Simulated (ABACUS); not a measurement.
## Electronic-structure run of Te (part 2 of 2)

Te (P3₁21, 3 atoms in the cell); Kohn-Sham DFT of a periodic cell, HLE16, GBRV ultrasoft 1.5 PBE, no spin polarisation (ABACUS 3.10.1); cutoff 544.23 eV, 6×6×4 k-mesh, fermi-dirac of 0.05 eV. The structure derives from an entry of the Crystallography Open Database.

Geometry of the input (Å; fractional positions):
```
4.4540  0.0000  0.0000
-2.2270  3.8573  0.0000
0.0000  0.0000  5.9240
Te 0.7310  0.7310  0.0000
Te -0.0000  0.2690  0.6667
Te 0.2690  0.0000  0.3333
```

Output, continued:
```
----------------------------------------------------------
     Energy           Rydberg                 eV
----------------------------------------------------------
 E_KohnSham     -89.1094097320       -1212.3957177724
 E_Harris       -89.0683009253       -1211.8364037628
 E_Fermi        0.2785568799         3.7899607837
----------------------------------------------------------

 PW ALGORITHM --------------- ION=   1  ELEC=   3--------------------------------

 Density error is 0.000157489224522
                          Error Threshold = 3.78005254103e-05
----------------------------------------------------------
     Energy           Rydberg                 eV
----------------------------------------------------------
 E_KohnSham     -89.1108825677       -1212.4157567294
 E_Harris       -89.1010452317       -1212.2819129067
 E_Fermi        0.2910638106         3.9601263061
----------------------------------------------------------

 PW ALGORITHM --------------- ION=   1  ELEC=   4--------------------------------

 Density error is 1.24861594225e-05
                          Error Threshold = 8.74940136235e-07
----------------------------------------------------------
     Energy           Rydberg                 eV
----------------------------------------------------------
 E_KohnSham     -89.1112879100       -1212.4212716945
 E_Harris       -89.1089053731       -1212.3888556172
 E_Fermi        0.2922426034         3.9761646050
----------------------------------------------------------

 PW ALGORITHM --------------- ION=   1  ELEC=   5--------------------------------

 Density error is 2.00249466422e-06
                          Error Threshold = 6.93675523471e-08
----------------------------------------------------------
     Energy           Rydberg                 eV
----------------------------------------------------------
 E_KohnSham     -89.1113092783       -1212.4215624257
 E_Harris       -89.1102477925       -1212.4071201693
 E_Fermi        0.2926914652         3.9822716833
----------------------------------------------------------

 PW ALGORITHM --------------- ION=   1  ELEC=   6--------------------------------

 Density error is 4.59366766287e-08
                          Error Threshold = 1.11249703568e-08
----------------------------------------------------------
     Energy           Rydberg                 eV
----------------------------------------------------------
 E_KohnSham     -89.1113213405       -1212.4217265401
 E_Harris       -89.1114900393       -1212.4240218051
 E_Fermi        0.2929283624         3.9854948342
----------------------------------------------------------

 PW ALGORITHM --------------- ION=   1  ELEC=   7--------------------------------

 Density error is 3.88899023817e-09
                          Error Threshold = 2.55203759048e-10
----------------------------------------------------------
     Energy           Rydberg                 eV
----------------------------------------------------------
 E_KohnSham     -89.1113215114       -1212.4217288651
 E_KS(sigma->0) -89.1113100615       -1212.4215730816
 E_Harris       -89.1113757917       -1212.4224673861
 E_band         -2.3536464192        -32.0230023785
 E_one_elec     10.0285088132        136.4448623034
 E_Hartree      3.8409716051         52.2590996857
 E_xc           -53.3661540894       -726.0837759619
 E_Ewald        -49.6146249406       -675.0416033253
 E_entropy(-TS) -0.0000228997        -0.0003115670
 E_descf        0.0000000000         0.0000000000
 E_exx          0.0000000000         0.0000000000
 E_Fermi        0.2929395888         3.9856475781
----------------------------------------------------------

 charge density convergence is achieved
 final etot is -1212.4217289 eV
 EFERMI = 3.9856475781 eV

 STATE ENERGY(eV) AND OCCUPATIONS    NSPIN == 1
 1/6 kpoint (Cartesian) = 0.0000 0.0000 0.0000 (2957 pws)
       1       -9.86454      0.0138889
       2       -6.78860      0.0138889
       3       -6.78859      0.0138889
       4       0.882200      0.0138889
       5        1.04253      0.0138889
       6        1.04253      0.0138889
       7        2.31283      0.0138889
       8        2.31284      0.0138889
       9        3.04014      0.0138889
      10        4.88302    2.22922e-10
      11        4.88303    2.22903e-10
      12        5.53364    4.97697e-16
      13        9.98234    1.13769e-54
      14        9.98234    1.13769e-54
      15        10.9849    2.22853e-63
      16        10.9849    2.22760e-63
      17        11.1108    1.79608e-64
      18        11.6698    2.50334e-69
      19        11.7083    1.16048e-69

 2/6 kpoint (Cartesian) = -0.037420 0.021604 0.0000 (2935 pws)
       1       -9.69742      0.0833333
       2       -6.86599      0.0833333
       3       -6.76031      0.0833333
       4     -0.0238025      0.0833333
       5       0.458450      0.0833333
       6       0.828730      0.0833333
       7        2.63141      0.0833333
       8        2.93314      0.0833333
       9        3.11866      0.0833333
      10        4.74692    2.03448e-08
      11        4.82721    4.08400e-09
      12        5.37210    7.55472e-14
      13        9.54434    4.35170e-50
      14        10.1922    1.02742e-55
      15        10.9839    1.36443e-62
      16        11.2310    9.73519e-65
      17        11.8750    2.47994e-70
      18        12.3572    1.60707e-74
      19        12.5949    1.38506e-76

 3/6 kpoint (Cartesian) = -0.074839 0.043208 0.0000 (2929 pws)
       1       -9.26704      0.0833333
       2       -7.17287      0.0833333
       3       -6.69393      0.0833333
       4      -0.659996      0.0833333
       5      -0.170807      0.0833333
       6       0.450091      0.0833333
       7        1.73300      0.0833333
       8        2.92079      0.0833333
       9        3.04319      0.0833333
      10        4.80990    5.77365e-09
      11        4.99925    1.30863e-10
      12        6.39931    9.03605e-23
      13        8.55076    1.85667e-41
      14        11.2053    1.62935e-64
      15        11.9623    4.32901e-71
      16        12.5518    3.28128e-76
      17        13.5507    6.91053e-85
      18        14.1649        0.00000
      19        14.5062        0.00000

 4/6 kpoint (Cartesian) = 0.11226 0.19444 0.0000 (2914 pws)
       1       -8.94680      0.0416667
       2       -7.46201      0.0416667
       3       -6.65636      0.0416667
       4      -0.715410      0.0416667
       5      -0.344489      0.0416667
       6       0.475806      0.0416667
       7       0.717513      0.0416667
       8        2.91015      0.0416667
       9        3.04158      0.0416667
      10        4.84425    1.45238e-09
      11        4.90763    4.08849e-10
      12        7.27012    1.23381e-30
      13        8.17326    1.76455e-38
      14        12.5428    1.96534e-76
      15        13.4331    3.63590e-84
      16        13.8493    8.81573e-88
      17        13.9690    8.04252e-89
      18        14.1229        0.00000
      19        15.0012        0.00000

 5/6 kpoint (Cartesian) = -0.037420 0.064813 0.0000 (2931 pws)
       1       -9.39465      0.0833333
       2       -7.00735      0.0833333
       3       -6.77739      0.0833333
       4      -0.463555      0.0833333
       5      -0.290975      0.0833333
       6       0.891861      0.0833333
       7        2.13148      0.0833333
       8        2.60737      0.0833333
       9        2.66156      0.0833333
      10        5.31088    2.57055e-13
      11        5.38370    5.99030e-14
      12        5.70175    1.03501e-16
      13        9.44988    2.87816e-49
      14        9.63403    7.23771e-51
      15        11.5089    3.75883e-67
      16        12.6409    5.52574e-77
      17        13.1255    3.41386e-81
      18        13.6466    1.01570e-85
      19        13.6945    3.89807e-86

 6/6 kpoint (Cartesian) = 0.11226 0.15123 0.0000 (2934 pws)
       1       -8.97004       0.166667
       2       -7.29804       0.166667
       3       -6.81849       0.166667
       4      -0.607997       0.166667
       5      -0.413927       0.166667
       6       0.614071       0.166667
       7        1.18793       0.166667
       8        2.06970       0.166667
       9        2.23126       0.166667
      10        5.66637    4.19999e-16
      11        5.85831    9.03814e-18
      12        6.85012    2.19454e-26
      13        8.92555    2.06240e-44
      14        10.8043    9.90462e-61
      15        12.6840    4.67001e-77
      16        13.1182    7.90238e-81
      17        14.0981        0.00000
      18        14.2952        0.00000
      19        15.1404        0.00000

------------------------------------------------------------------------------------------
 TOTAL-FORCE (eV/Angstrom)
------------------------------------------------------------------------------------------
                       Te1         0.4759540472         0.8243765918         0.0000000000
                       Te2         0.4759540472        -0.8243765918         0.0000000000
                       Te3        -0.9519080943         0.0000000000         0.0000000000
------------------------------------------------------------------------------------------

----------------------------------------------------------------
 TOTAL-STRESS (KBAR)
----------------------------------------------------------------
       -40.5493317088         0.0000000000         0.0000000000
         0.0000000000       -40.5493317078         0.0000000000
         0.0000000000         0.0000000000       -82.3261835194
----------------------------------------------------------------
 TOTAL-PRESSURE: -54.474949 KBAR

 --------------------------------------------
 !FINAL_ETOT_IS -1212.4217288651273066 eV
 --------------------------------------------
```

Standard output:
```
ABACUS
v3.10.1

               Atomic-orbital Based Ab-initio Computation at UStc

 dft_functional readin is: GGA_XC_HLE16
 dft_functional in pseudopot file is: PBE
 Please make sure this is what you need
 UNIFORM GRID DIM        : 36 * 36 * 45
 UNIFORM GRID DIM(BIG)   : 48 * 48 * 64
 UNIFORM GRID DIM(DENSE) : 48 * 48 * 64
func,idGGA_XC_HLE16 545
 ---------------------------------------------------------
 Self-consistent calculations for electrons
 ---------------------------------------------------------
 SPIN    KPOINTS         PROCESSORS  THREADS
 1       24              4           4
 ---------------------------------------------------------
 Use plane wave basis
 ---------------------------------------------------------
 ELEMENT NATOM       XC
 Te      3
 ---------------------------------------------------------
 Initial plane wave basis and FFT box
 ---------------------------------------------------------
 -------------------------------------------
 SELF-CONSISTENT :
 -------------------------------------------
 START CHARGE      : atomic
 ITER       ETOT/eV          EDIFF/eV         DRHO
 DA1     -1.21235614e+03   0.00000000e+00   5.6249e-02
 DA2     -1.21239572e+03  -3.95817073e-02   6.8041e-03
 DA3     -1.21241576e+03  -2.00389571e-02   1.5749e-04
 DA4     -1.21242127e+03  -5.51496511e-03   1.2486e-05
 DA5     -1.21242156e+03  -2.90731189e-04   2.0025e-06
 DA6     -1.21242173e+03  -1.64114320e-04   4.5937e-08
 DA7     -1.21242173e+03  -2.32507064e-06   3.8890e-09
----------------------------------------------------------------
 TOTAL-STRESS (KBAR)
----------------------------------------------------------------
       -40.5493317088         0.0000000000         0.0000000000
         0.0000000000       -40.5493317078         0.0000000000
         0.0000000000         0.0000000000       -82.3261835194
----------------------------------------------------------------
 TOTAL-PRESSURE: -54.474949 KBAR
```

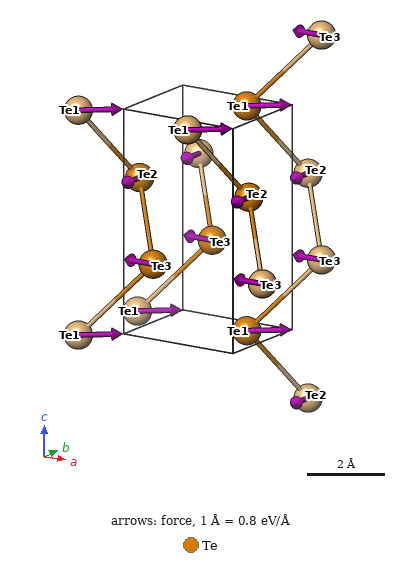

Figure 1. Forces on the atoms as pink arrows (ball-and-stick view of the cell of the calculation, seen slightly off an axis; neighbours outside the cell are drawn fainter; atoms are numbered from 1 in the order of the input). The largest act on all 3 Te atoms (0.95 eV/Å). The geometry is not a stationary point of this energy.
